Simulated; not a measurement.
# InP (F-43m): convergence with wavefunction cutoff

Aim: find how far wavefunction cutoff must go before the results for InP settle, at PBEsol. This setting moves, with any that are tied to it; all else stays.

Program: an electronic-structure code. These are calculated values, not measurements. Logs are shortened: lines on timing, memory, paths and dates and some standing lists are left out, and cuts for length are marked.

**1. Starting point**

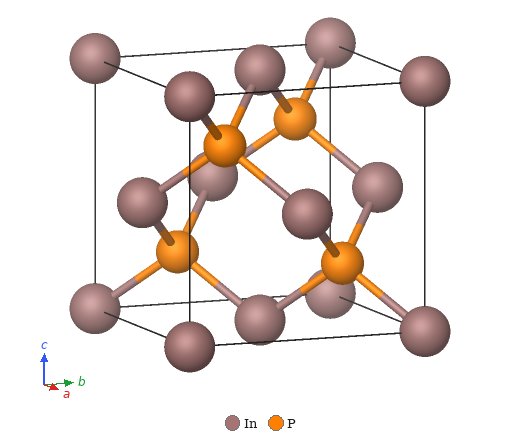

The structure, seen slightly off an axis (indium brown, phosphorus orange).

**2. With wavefunction cutoff 200 eV**

input.yaml

```yaml
crystal:
  lattice:
    - [0.0, 2.9305, 2.9305]
    - [2.9305, 0.0, 2.9305]
    - [2.9305, 2.9305, 0.0]
  atoms:
    - { symbol: In, position: [0.0, 0.0, 0.0] }
    - { symbol: P, position: [0.75, 0.75, 0.75] }
hamiltonian:
  xc: pbesol
  pseudopotentials: { kind: paw }
kpoints:
  mp_grid: { grid: [7, 7, 7] }
scf:
  occupations: { method: fermi_dirac, width: 0.05 }
output:
  forces: true
  stress: true
  eigenvalues: true
basis:
  ecutwfc: "200 eV"
```

Potentials or basis: built-in PAW.

The run is started by

```sh
$ dft run input.yaml --threads 2 --pin off --max-ram 5632MiB --backend cpu --events-out ev --progress --plain --runs-dir out
```

What it wrote:

```text
Warning: basis.ecutwfc = 200 eV is below the records' recommended 420 eV, and the density's cutoff is lower with it unless basis.ecutrho_ratio is high enough to keep the records' density cutoff: compare with a run at a higher cutoff
Warning: RAYON_NUM_THREADS=2 ignored (pool sized by the plan → 2); use --threads N
Engine: dft, x86_64-unknown-linux-gnu
Pseudopotentials: kind: paw
Pseudopotential: In, paw, valence charge 13, recommended cutoff 420 eV (normal), In.paw
Pseudopotential: P, paw, valence charge 5, recommended cutoff 420 eV (normal), P.paw
Functional definition: PBEsol
  exchange = pbesol_x
  correlation = pbesol_c
Crystal: 2 atoms, lattice volume = 50.333 Å³
Basis set: ecut = 200 eV, 331 PW (Γ), exchange–correlation on 40×40×40 points (8 copies of the dense FFT grid, shifted against one another)
Bands: 13, of which v1, the nominal top of the filled ones, is band 9 counted from 1 (8 counted from 0)
Symmetry: 24 space group operations
Space group: F-43m (ITA 216), of the structure as read, at distance tolerance 3.7e-5 Å
k-points: 20 of 343 (time reversal used)
Non-local potential: In, projectors of the file, l = 0: 2, l = 1: 2, l = 2: 2, l = 3: 2
Non-local potential: P, projectors of the file, l = 0: 2, l = 1: 2, l = 2: 2
PAW form: soft (Blöchl's): semilocal exchange-correlation on the pseudo side does not see the compensation charge
PAW frozen core: In, regenerated for the run's functional, and the local potential with it (the file was generated under x = pbe(κ = 0.804, μ = 0.2195149727645171), c = pbe(β = 0.06672455060314922))
PAW frozen core: P, regenerated for the run's functional, and the local potential with it (the file was generated under x = pbe(κ = 0.804, μ = 0.2195149727645171), c = pbe(β = 0.06672455060314922))
PAW one-centre angular grid: In, 590 points (default); XC on 64 Gauss nodes
PAW one-centre angular grid: P, 110 points (default); XC on 64 Gauss nodes
Initial density: superposition of atomic densities (neutral atoms: chi_scale 0, normalization atom), corrected by the library's trained network
Initial wavefunctions: pseudopotential atomic-orbital guess
Functional: x = pbesol(κ = 0.804, μ = 0.12345679012345678), c = pbesol(β = 0.046)
SCF iter   1: F=—  HF=-6257.848342 eV  |F-HF|=—  |Δ(HF+E_count)|=         —  Δρ=6.84e-2  dr2=1.12e0  ethr=1.77e-3  ⟨swp⟩=6.0  Hψ=1482  notcnv=0
preconditioner: auto → none  [insulator: Δε(μ)=0.713 eV  Ē_g=14.326 eV  σ=0.050 eV  W_gap=1.00  n_scr=14 (ndim 8)  ℏωp=22.2 eV  f_vac=0.024  D(μ)=0.00/eV (n_scr^D=0)  ε∞_Penn≈3.4]
SCF iter   2: F=—  HF=-6257.228031 eV  |F-HF|=—  |Δ(HF+E_count)|=   6.20e-1  Δρ=1.79e-2  dr2=6.18e-2  ethr=1.77e-3  ⟨swp⟩=2.2  Hψ=685  notcnv=0
SCF iter   3: F=—  HF=-6257.205032 eV  |F-HF|=—  |Δ(HF+E_count)|=   2.30e-2  Δρ=6.15e-3  dr2=7.71e-3  ethr=3.44e-4  ⟨swp⟩=2.5  Hψ=449  notcnv=0
SCF iter   4: F=—  HF=-6257.204016 eV  |F-HF|=—  |Δ(HF+E_count)|=   1.02e-3  Δρ=1.62e-3  dr2=1.03e-3  ethr=4.29e-5  ⟨swp⟩=3.0  Hψ=519  notcnv=0
SCF iter   5: F=—  HF=-6257.203917 eV  |F-HF|=—  |Δ(HF+E_count)|=   9.82e-5  Δρ=3.13e-4  dr2=3.79e-5  ethr=5.70e-6  ⟨swp⟩=2.0  Hψ=321  notcnv=0
SCF iter   6: F=—  HF=-6257.204001 eV  |F-HF|=—  |Δ(HF+E_count)|=   8.37e-5  Δρ=1.72e-5  dr2=1.23e-7  ethr=2.11e-7  ⟨swp⟩=2.4  Hψ=331  notcnv=0
SCF iter   7: F=-6257.204001 eV  HF=-6257.204001 eV  |F-HF|=2.61e-9  |Δ(HF+E_count)|=   5.08e-8  Δρ=2.95e-6  dr2=5.04e-9  ethr=5.56e-10  ⟨swp⟩=5.8  Hψ=1260  notcnv=0
SCF 1 converged in 7 iterations: F = -6257.204001 eV  dr2 = 5.04e-9
SCF converged after 7 iterations
Free energy (F): -6257.204001 eV
Harris-Foulkes:  -6257.204001 eV  (|F-HF|=2.61e-9)
Internal energy: -6257.203996 eV  (E = F + TS)
E sigma→0 (E₀):  -6257.203998 eV
Entropy (-TS):   -0.000006 eV (-0.003 meV/atom)
Fermi energy:    7.289775 eV
--- Per-component energies (eV) ---
  E_band       = -62.339198
  E_kinetic    = 344.586782
  E_local      = -1380.743370  (includes V_loc(G=0)·N_el)
  E_nonlocal   = 371.100999
  E_hartree    = 535.461001
  E_xc         = -280.533365
  E_vxc        = -167.676271  (∫ρ·V_xc dr)
  E_paw        = -4626.650180  (= ΣΔE_a)
  E_vpaw       = -300.529689  (= ΣTr[D̂ρ^β])
  E_aug_tail   = 0.000425  (compensation charges beyond the density's cutoff)
  E_ewald      = -1220.708286
  E_core_change = 0.281999  (= ΣΔE_core)
  E_smearing   = -0.000006  (= −TS)
  E_closure    = -0.000000  (closes the sum)
  Σ components = -6257.204001   (vs F -6257.204001, Δ=0.00e0)
--- Forces (eV/Å), atoms counted from 1 ---
  atom   1  In    -0.00000000     0.00000000     0.00000000
  atom   2  P      0.00000000    -0.00000000     0.00000000
  max |Σ_I F_I| component: 1.30e-16 eV/Å
--- Stress (GPa, compression-positive) ---
       -0.220773       0.000000      -0.000000
       -0.000000      -0.220773       0.000000
        0.000000       0.000000      -0.220773
  P = ⅓ Tr σ = -0.2208 GPa (-2.208 kbar)
--- Band table (eV; the first three rows and the last of 20) ---
  k-point 0: bands = ["-8.2945", "-8.2945", "-8.2945", "-8.1891", "-8.1891", "-4.5181", "6.8903", "6.8903", "6.8903", "7.6300", "11.0875", "11.0875", "11.0875"]
  k-point 1: bands = ["-8.1963", "-8.1963", "-8.1255", "-7.9874", "-7.9874", "-4.2779", "5.0899", "6.6771", "6.6771", "8.6634", "11.2708", "11.4480", "11.4480"]
  k-point 2: bands = ["-8.2149", "-8.0848", "-8.0848", "-7.8832", "-7.8832", "-3.6530", "2.9316", "6.2777", "6.2777", "8.6288", "11.8427", "11.8427", "12.6098"]
  k-point 19: bands = ["-8.1660", "-8.0435", "-8.0049", "-7.9746", "-7.9192", "-2.0440", "1.1948", "3.6752", "4.5787", "10.2838", "11.5264", "12.8614", "13.6880"]
```

It took 1.1 s on 2 threads of Intel Xeon at 2.50GHz (Skylake/Cascade Lake), shared host; peak memory 0.29 GiB.

What came out:

```
Free energy            : -6257.2040 eV
Pressure               : -0.2 GPa
Band gap on the k mesh : 0.74 eV, direct
```

**3. With wavefunction cutoff 250 eV**

Edit input.yaml of step 2 so:

```diff
@@ -20,2 +20,2 @@
 basis:
-  ecutwfc: "200 eV"
+  ecutwfc: "250 eV"
```

Potentials or basis: built-in PAW.

The run is started by

```sh
$ dft run input.yaml --threads 2 --pin off --max-ram 5632MiB --backend cpu --events-out ev --progress --plain --runs-dir out
```

Run time: 1.3 s. Hardware: 2 threads of Intel Xeon at 2.50GHz (Skylake/Cascade Lake), shared host; peak memory 0.3 GiB.

What came out:

```
Free energy            : -6264.7444 eV
Pressure               : 0.6 GPa
Band gap on the k mesh : 0.68 eV, direct
```

**4. With wavefunction cutoff 300 eV**

Edit input.yaml of step 3 so:

```diff
@@ -20,2 +20,2 @@
 basis:
-  ecutwfc: "250 eV"
+  ecutwfc: "300 eV"
```

The run is started by

```sh
$ dft run input.yaml --threads 2 --pin off --max-ram 5632MiB --backend cpu --events-out ev --progress --plain --runs-dir out
```

Wall time 1.3 s (2 threads of Intel Xeon at 2.50GHz (Skylake/Cascade Lake), shared host); peak memory 0.3 GiB.

What came out:

```
Free energy            : -6265.7459 eV
Pressure               : 0.6 GPa
Band gap on the k mesh : 0.63 eV, direct
```

**5. With wavefunction cutoff 350 eV**

Edit input.yaml of step 4 so:

```diff
@@ -20,2 +20,2 @@
 basis:
-  ecutwfc: "300 eV"
+  ecutwfc: "350 eV"
```

The run is started by

```sh
$ dft run input.yaml --threads 2 --pin off --max-ram 5632MiB --backend cpu --events-out ev --progress --plain --runs-dir out
```

It took 1.7 s on 2 threads of Intel Xeon at 2.50GHz (Skylake/Cascade Lake), shared host; peak memory 0.31 GiB.

Results:

```
Free energy            : -6265.8514 eV
Pressure               : 0.6 GPa
Band gap on the k mesh : 0.62 eV, direct
```

**6. With wavefunction cutoff 400 eV**

Edit input.yaml of step 5 so:

```diff
@@ -20,2 +20,2 @@
 basis:
-  ecutwfc: "350 eV"
+  ecutwfc: "400 eV"
```

Potentials or basis: built-in PAW.

The run is started by

```sh
$ dft run input.yaml --threads 2 --pin off --max-ram 5632MiB --backend cpu --events-out ev --progress --plain --runs-dir out
```

It took 1.9 s on 2 threads of Intel Xeon at 2.50GHz (Skylake/Cascade Lake), shared host; peak memory 0.32 GiB.

The run converged. Its results:

```
Free energy            : -6265.8600 eV
Pressure               : 0.6 GPa
Band gap on the k mesh : 0.62 eV, direct
```

**7. With wavefunction cutoff 450 eV**

Edit input.yaml of step 6 so:

```diff
@@ -20,2 +20,2 @@
 basis:
-  ecutwfc: "400 eV"
+  ecutwfc: "450 eV"
```

The run is started by

```sh
$ dft run input.yaml --threads 2 --pin off --max-ram 5632MiB --backend cpu --events-out ev --progress --plain --runs-dir out
```

It took 2 s on 2 threads of Intel Xeon at 2.50GHz (Skylake/Cascade Lake), shared host; peak memory 0.33 GiB.

Results (log left out):

```yaml
Free_energy: -6265.8620 eV
Pressure: 0.6 GPa
Band_gap_on_the_k_mesh: 0.62 eV, direct
```

**8. With wavefunction cutoff 500 eV**

Edit input.yaml of step 7 so:

```diff
@@ -20,2 +20,2 @@
 basis:
-  ecutwfc: "450 eV"
+  ecutwfc: "500 eV"
```

The run is started by

```sh
$ dft run input.yaml --threads 2 --pin off --max-ram 5632MiB --backend cpu --events-out ev --progress --plain --runs-dir out
```

Run time: 2.4 s. Hardware: 2 threads of Intel Xeon at 2.50GHz (Skylake/Cascade Lake), shared host; peak memory 0.34 GiB.

Results (log left out):

```yaml
Free_energy: -6265.8627 eV
Pressure: 0.6 GPa
Band_gap_on_the_k_mesh: 0.62 eV, direct
```

**9. With wavefunction cutoff 600 eV**

Edit input.yaml of step 8 so:

```diff
@@ -20,2 +20,2 @@
 basis:
-  ecutwfc: "500 eV"
+  ecutwfc: "600 eV"
```

Potentials or basis: built-in PAW.

The run is started by

```sh
$ dft run input.yaml --threads 2 --pin off --max-ram 5632MiB --backend cpu --events-out ev --progress --plain --runs-dir out
```

It took 2.8 s on 2 threads of Intel Xeon at 2.50GHz (Skylake/Cascade Lake), shared host; peak memory 0.36 GiB.

The run converged. Its results:

```
Free energy            : -6265.8632 eV
Pressure               : 0.6 GPa
Band gap on the k mesh : 0.62 eV, direct
```

**10. With wavefunction cutoff 800 eV**

Edit input.yaml of step 9 so:

```diff
@@ -20,2 +20,2 @@
 basis:
-  ecutwfc: "600 eV"
+  ecutwfc: "800 eV"
```

The run is started by

```sh
$ dft run input.yaml --threads 2 --pin off --max-ram 5632MiB --backend cpu --events-out ev --progress --plain --runs-dir out
```

Run time: 3.6 s. Hardware: 2 threads of Intel Xeon at 2.50GHz (Skylake/Cascade Lake), shared host; peak memory 0.41 GiB.

It converged, with:

```
Free energy            : -6265.8634 eV
Pressure               : 0.6 GPa
Band gap on the k mesh : 0.62 eV, direct
```

**11. Result**

| wavefunction cutoff | energy less the tightest run, at zero smearing (meV/atom) | pressure (GPa) | gap on the mesh (eV) | SCF cycles | CPU time (s) | peak memory (GiB) |
| --- | --- | --- | --- | --- | --- | --- |
| 200 eV | 4329.68 | -0.22 | 0.740 | 7 | 1.8 | 0.29 |
| 250 eV | 559.50 | 0.59 | 0.676 | 6 | 2.1 | 0.3 |
| 300 eV | 58.73 | 0.65 | 0.632 | 6 | 2.1 | 0.3 |
| 350 eV | 5.98 | 0.63 | 0.621 | 6 | 2.7 | 0.31 |
| 400 eV | 1.68 | 0.60 | 0.616 | 6 | 3 | 0.32 |
| 450 eV | 0.70 | 0.59 | 0.615 | 6 | 3.3 | 0.33 |
| 500 eV | 0.36 | 0.59 | 0.615 | 6 | 4 | 0.34 |
| 600 eV | 0.10 | 0.59 | 0.615 | 6 | 4.9 | 0.36 |
| 800 eV | 0.00 | 0.59 | 0.615 | 6 | 6.4 | 0.41 |

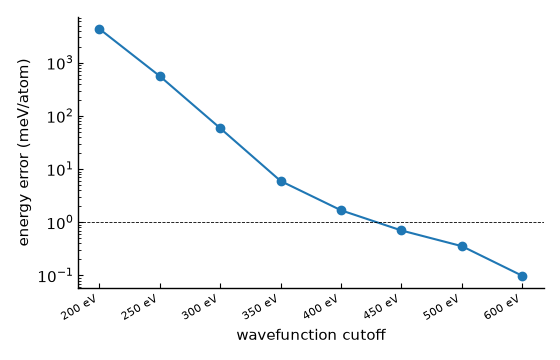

Size of the energy error against the tightest run, which is left out; errors under 0.01 meV/atom are drawn at 0.01, and the dashed line marks 1 meV/atom.

Against the tightest run, the energy stays within 1 meV/atom from 450 eV on; the pressure stays within 0.1 GPa from 250 eV on; the gap on the mesh stays within 0.01 eV from 350 eV on. The tightest run that finished is the yardstick and may itself not be fully converged.

Caveats: odd divisions of the mesh miss points on the zone boundary, where band edges often lie, so the gap on the mesh can be too wide; spin-orbit coupling is left out, which moves the levels of the heavy elements.
